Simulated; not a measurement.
## What a change does: single-point calculation on TiRh

System: TiRh (P4/mmm, 2 atoms in the cell).
Method of run 1: DFT, PBE, plane waves, PAW, Ueff = 8 eV on Rh d, no spin polarisation.

The structure derives from an entry of the Crystallography Open Database. Text and figures count atoms from 1; the logs count them from 0 in places.

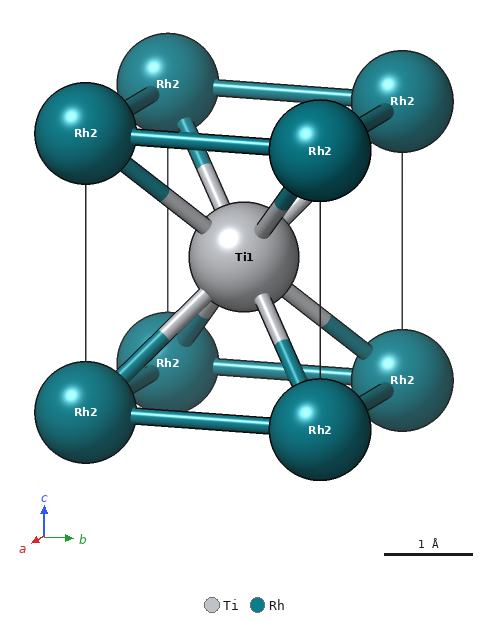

Figure 1. The structure as given in the input (ball-and-stick view of the cell of the calculation, seen slightly off an axis; atoms are numbered from 1 in the order of the input). Near neighbours in the crystal (not all of them lie inside the picture): Ti has 8 Rh at 2.59 Å and 4 Ti at 2.84 Å; Rh has 4 Rh at 2.84 Å and 8 Ti at 2.59 Å.

**Input, run 1**
```yaml
crystal:
  lattice:
    - [2.8422790167, 0.0, 0.0]
    - [0.0, 2.8422790167, 0.0]
    - [0.0, 0.0, 3.2644869555]
  atoms:
    - { symbol: Ti, position: [0.5, 0.5, 0.5] }
    - { symbol: Rh, position: [0.0, 0.0, 0.0] }
basis:
  ecutwfc: 420
kpoints:
  mp_grid: { grid: [14, 14, 12] }
hamiltonian:
  xc: pbe
  hubbard: { sites: [{ species: Rh, l: d, u_eff: 8.0 }], double_counting: fll }
scf:
  occupations: { method: gaussian, width: 0.1 }
output:
  forces: true
  eigenvalues: true
  stress: true
```

Launched with:
```bash
dft run input.yaml --threads 1 --pin off --max-ram 2560MiB --backend cpu --events-out ev --progress --plain --runs-dir out
```

Hardware: 1 thread of Intel Xeon (Sapphire Rapids), 192 GiB of memory available, shared host.

**Output, shortened to warnings, some set-up lines, iterations and results (run 1)**
```
Basis set: ecut = 420 eV, 511 PW (Γ), exchange–correlation on 40×40×48 points (8 copies of the dense FFT grid, shifted against one another)
Symmetry: 16 space group operations
k-points: 252 of 2352
Initial density: superposition of atomic densities (chi_scale 0.1, normalization cell, long waves kept (reshape's long-wave potential 0.00 eV rms))
[...]
SCF iter   1: F=—  HF=-8899.794663 eV  |F-HF|=—  |Δ(HF+E_count)|=         —  Δρ=1.66e-1  dr2=9.85e0  ethr=3.10e-3  ⟨swp⟩=4.2  Hψ=18398  notcnv=0
SCF iter   2: F=—  HF=-8898.586714 eV  |F-HF|=—  |Δ(HF+E_count)|=    1.21e0  Δρ=6.58e-2  dr2=1.43e0  ethr=3.10e-3  ⟨swp⟩=2.2  Hψ=11081  notcnv=0  defer=61
SCF iter   3: F=—  HF=-8898.563086 eV  |F-HF|=—  |Δ(HF+E_count)|=   2.36e-2  Δρ=2.32e-2  dr2=1.54e-1  ethr=3.10e-3  ⟨swp⟩=2.2  Hψ=7913  notcnv=0  defer=53
SCF iter   4: F=—  HF=-8898.673136 eV  |F-HF|=—  |Δ(HF+E_count)|=   1.10e-1  Δρ=1.80e-2  dr2=1.40e-1  ethr=5.32e-4  ⟨swp⟩=2.0  Hψ=5715  notcnv=0  defer=53
SCF iter   5: F=—  HF=-8898.667889 eV  |F-HF|=—  |Δ(HF+E_count)|=   5.25e-3  Δρ=3.26e-3  dr2=2.09e-3  ethr=4.82e-4  ⟨swp⟩=2.2  Hψ=6957  notcnv=0  defer=47
SCF iter   6: F=—  HF=-8898.668236 eV  |F-HF|=—  |Δ(HF+E_count)|=   3.47e-4  Δρ=1.53e-3  dr2=6.95e-4  ethr=7.21e-6  ⟨swp⟩=1.5  Hψ=6667  notcnv=0  defer=43
SCF iter   7: F=—  HF=-8898.668246 eV  |F-HF|=—  |Δ(HF+E_count)|=   1.01e-5  Δρ=5.03e-4  dr2=7.20e-5  ethr=2.40e-6  ⟨swp⟩=1.6  Hψ=5270  notcnv=0  defer=40
SCF iter   8: F=—  HF=-8898.668257 eV  |F-HF|=—  |Δ(HF+E_count)|=   1.11e-5  Δρ=9.20e-5  dr2=9.41e-7  ethr=2.48e-7  ⟨swp⟩=2.0  Hψ=6371  notcnv=0  defer=40
SCF iter   9: F=—  HF=-8898.668258 eV  |F-HF|=—  |Δ(HF+E_count)|=   1.46e-6  Δρ=4.32e-5  dr2=6.70e-7  ethr=3.45e-10  ⟨swp⟩=6.1  Hψ=21500  notcnv=0
SCF iter  10: F=-8898.668258 eV  HF=-8898.668258 eV  |F-HF|=2.62e-9  |Δ(HF+E_count)|=   7.94e-8  Δρ=5.83e-6  dr2=6.58e-9  ethr=3.45e-10  ⟨swp⟩=3.0  Hψ=16073  notcnv=0
SCF 1 converged in 10 iterations: F = -8898.668258 eV  dr2 = 6.58e-9
SCF converged after 10 iterations
Free energy (F): -8898.668258 eV
Harris-Foulkes:  -8898.668258 eV  (|F-HF|=2.62e-9)
Internal energy: -8898.656220 eV  (E = F + TS)
E sigma→0 (E₀):  -8898.662239 eV
Entropy (-TS):   -0.012038 eV (-6.019 meV/atom)
Fermi energy:    20.683091 eV
--- Per-component energies (eV) ---
  E_band       = -192.218779
  E_kinetic    = 860.054021
  E_local      = -2274.369540  (includes V_loc(G=0)·N_el)
  E_nonlocal   = 366.728422
  E_hartree    = 866.795605
  E_xc         = -323.758464
  E_vxc        = -406.427503  (∫ρ·V_xc dr)
  E_hubbard    = 4.498708  (on-site DFT+U / exact-exchange correction)
  E_vhub       = -25.767635  (the Hubbard potential's part of the band-sum identity)
  E_paw        = -4637.164419  (= ΣΔE_a)
  E_vpaw       = -446.027343  (= ΣTr[D̂ρ^β])
  E_aug_tail   = 0.001029  (compensation charges beyond the density's cutoff)
  E_ewald      = -3761.441582
  E_smearing   = -0.012038  (= −TS)
  E_closure    = 0.000000  (closes the sum)
  Σ components = -8898.668258   (vs F -8898.668258, Δ=0.00e0)
--- Forces (eV/Å), atoms counted from 1 ---
  atom   1  Ti     0.00000000    -0.00000000     0.00000000
  atom   2  Rh    -0.00000000     0.00000000     0.00000000
  max |Σ_I F_I| component: 5.92e-30 eV/Å
--- Stress (GPa, compression-positive) ---
       35.456126       0.000000       0.000000
        0.000000      35.456126       0.000000
        0.000000       0.000000      34.029710
  P = ⅓ Tr σ = 34.9807 GPa (349.807 kbar)
Occupation matrices written to [file]
```

The input of run 2 differs as follows (lines with − go, lines with + come):
```diff
-    - [2.8422790167, 0.0, 0.0]
-    - [0.0, 2.8422790167, 0.0]
-    - [0.0, 0.0, 3.2644869555]
+    - [3.0654590325, 0.0, 0.0]
+    - [0.0, 3.0654590325, 0.0]
+    - [0.0, 0.0, 3.508062606]
-  hubbard: { sites: [{ species: Rh, l: d, u_eff: 8.0 }], double_counting: fll }
+  convergence: { dr2_threshold: 1.0e-11 }
```

What does this change do to the results?

The total energies belong to different models, so their difference says nothing on which is more stable or more accurate. The pressure goes from 34.98 to −14.59 GPa. The volume per atom goes from 13.19 to 16.48 Å³. The SCF takes 8 iterations against 10. The plane waves at Γ go from 511 to 643. On the same kind of shared host run 2 took about 0.58 times as long. The two runs start from different initial densities, which also moves the count.

**Output, shortened to warnings, some set-up lines, iterations and results (run 2)**
```
Basis set: ecut = 420 eV, 643 PW (Γ), exchange–correlation on 48×48×48 points (8 copies of the dense FFT grid, shifted against one another)
Symmetry: 16 space group operations
k-points: 252 of 2352
Initial density: superposition of atomic densities (neutral atoms: chi_scale 0, normalization atom), corrected by the library's trained network
[...]
SCF iter   1: F=—  HF=-8903.891164 eV  |F-HF|=—  |Δ(HF+E_count)|=         —  Δρ=3.64e-3  dr2=1.41e-3  ethr=1.77e-3  ⟨swp⟩=4.2  Hψ=18521  notcnv=0
SCF iter   2: F=—  HF=-8903.891530 eV  |F-HF|=—  |Δ(HF+E_count)|=   3.66e-4  Δρ=1.64e-3  dr2=4.00e-4  ethr=4.86e-6  ⟨swp⟩=2.1  Hψ=8601  notcnv=0
SCF iter   3: F=—  HF=-8903.891477 eV  |F-HF|=—  |Δ(HF+E_count)|=   5.31e-5  Δρ=2.71e-4  dr2=3.05e-5  ethr=1.38e-6  ⟨swp⟩=2.2  Hψ=6638  notcnv=0
SCF iter   4: F=—  HF=-8903.891488 eV  |F-HF|=—  |Δ(HF+E_count)|=   1.05e-5  Δρ=1.07e-4  dr2=2.23e-6  ethr=1.05e-7  ⟨swp⟩=1.8  Hψ=6016  notcnv=0
SCF iter   5: F=—  HF=-8903.891486 eV  |F-HF|=—  |Δ(HF+E_count)|=   1.41e-6  Δρ=1.58e-5  dr2=2.22e-8  ethr=7.69e-9  ⟨swp⟩=2.0  Hψ=5631  notcnv=0
SCF iter   6: F=—  HF=-8903.891486 eV  |F-HF|=—  |Δ(HF+E_count)|=  8.37e-10  Δρ=3.09e-6  dr2=1.79e-9  ethr=7.64e-11  ⟨swp⟩=2.6  Hψ=8172  notcnv=0
SCF iter   7: F=—  HF=-8903.891486 eV  |F-HF|=—  |Δ(HF+E_count)|=  1.09e-11  Δρ=1.21e-6  dr2=3.84e-10  ethr=6.16e-12  ⟨swp⟩=2.0  Hψ=6454  notcnv=0
SCF iter   8: F=-8903.891486 eV  HF=-8903.891486 eV  |F-HF|=7.28e-12  |Δ(HF+E_count)|=  6.91e-11  Δρ=1.76e-7  dr2=9.90e-12  ethr=1.00e-12  ⟨swp⟩=4.1  Hψ=22859  notcnv=0
SCF 1 converged in 8 iterations: F = -8903.891486 eV  dr2 = 9.90e-12
SCF converged after 8 iterations
Free energy (F): -8903.891486 eV
Harris-Foulkes:  -8903.891486 eV  (|F-HF|=7.28e-12)
Internal energy: -8903.874167 eV  (E = F + TS)
E sigma→0 (E₀):  -8903.882827 eV
Entropy (-TS):   -0.017319 eV (-8.659 meV/atom)
Fermi energy:    16.366391 eV
--- Per-component energies (eV) ---
  E_band       = -315.264359
  E_kinetic    = 841.048517
  E_local      = -2647.106709  (includes V_loc(G=0)·N_el)
  E_nonlocal   = 361.459549
  E_hartree    = 984.545068
  E_xc         = -318.346114
  E_vxc        = -399.075777  (∫ρ·V_xc dr)
  E_paw        = -4633.597123  (= ΣΔE_a)
  E_vpaw       = -440.680998  (= ΣTr[D̂ρ^β])
  E_aug_tail   = 0.001009  (compensation charges beyond the density's cutoff)
  E_ewald      = -3491.878367
  E_smearing   = -0.017319  (= −TS)
  E_closure    = -0.000000  (closes the sum)
  Σ components = -8903.891486   (vs F -8903.891486, Δ=0.00e0)
--- Forces (eV/Å), atoms counted from 1 ---
  atom   1  Ti     0.00000000    -0.00000000     0.00000000
  atom   2  Rh     0.00000000     0.00000000     0.00000000
  max |Σ_I F_I| component: 3.16e-29 eV/Å
--- Stress (GPa, compression-positive) ---
      -14.572456       0.000000       0.000000
        0.000000     -14.572456       0.000000
        0.000000       0.000000     -14.637265
  P = ⅓ Tr σ = -14.5941 GPa (-145.941 kbar)
```

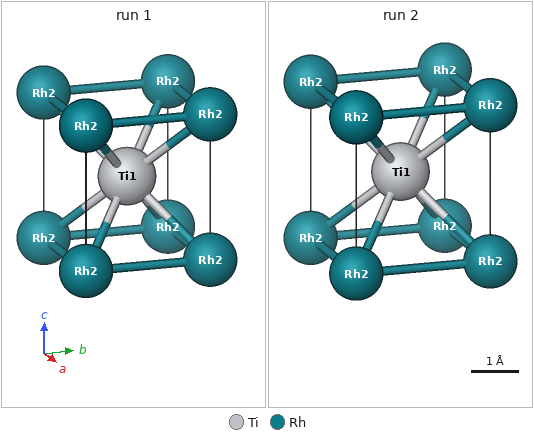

Figure 2. The two input geometries at one scale (ball-and-stick view of the cell of the calculation, seen slightly off an axis). No atom moves by more than 0.005 Å relative to the cell. The drawn cell changes as follows: a = b 2.842 → 3.065 Å (+7.9 %), c 3.264 → 3.508 Å (+7.5 %); the volume changes by +25.0 %. Among the contacts that change: Ti1–Ti1 2.842 → 3.065 Å, Rh2–Rh2 2.842 → 3.065 Å, Ti1–Rh2 2.589 → 2.788 Å.

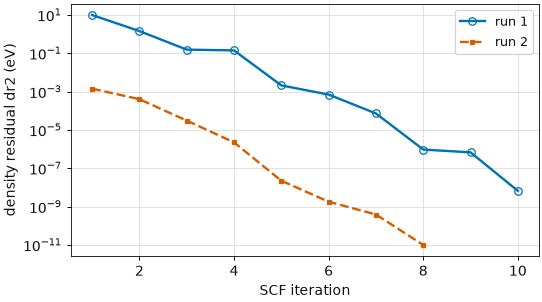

Figure 3. Convergence of the two runs: density residual dr2 against the SCF iteration. Run 1 takes 10 iterations in all, and run 2 takes 8.

**The two runs side by side**

| quantity | run 1 | run 2 |
| --- | --- | --- |
| outcome | converged | converged |
| free energy per atom (eV) | −4449.3341 | −4451.9457 |
| energy per atom, smearing taken to zero (eV) | −4449.3311 | −4451.9414 |
| gap on the mesh (eV) | 0.00 | 0.00 |
| pressure (GPa) | 34.98 | −14.59 |
| volume per atom (Å³) | 13.19 | 16.48 |
| largest force (eV/Å) | 0.000 | 0.000 |
| SCF iterations | 10 | 8 |
| irreducible k-points | 252 | 252 |
| plane waves at Γ | 511 | 643 |
| wall time (shared host) | 19 s | 11 s |

For run 1: The cell is under a pressure of 35 GPa at this level, so it is not at its volume of zero pressure. For run 2: The cell is under a tension of 14.6 GPa at this level, so it is not at its volume of zero pressure.
